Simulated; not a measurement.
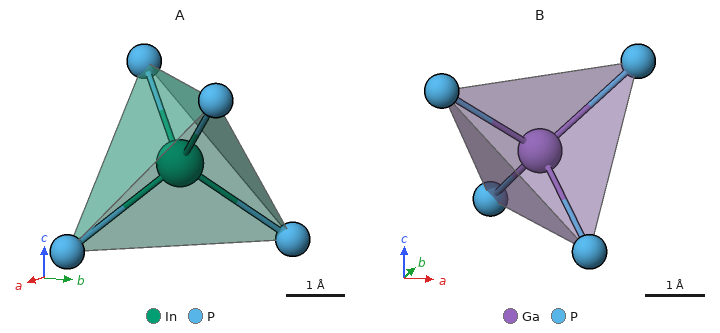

Coordination polyhedra in InGa3P4 (P-43m). The shape measure S (0 to 100) is the computed least-squares distance from an ideal polyhedron; S = 0 means ideal. Origin: the end point of a relaxation with DFT PBEsol, scalar-relativistic, plane waves, PAW.

**Which coordination does each panel show?**

A. InP4: an essentially ideal tetrahedron (coordination number 4, S = 0.00; next best see-saw, S = 9.8); mean bond 2.50 Å.
B. GaP4: a slightly distorted tetrahedron (coordination number 4, S = 0.15; next best see-saw, S = 9.1); mean bond 2.37 Å.

Run time: the PBEsol cell relaxation behind this (8 atoms in its input) needed 88 s of wall time on one thread of Arm Neoverse V1, with a peak memory of 0.44 GiB. The host was shared, so the time is rough. The program was a development build.
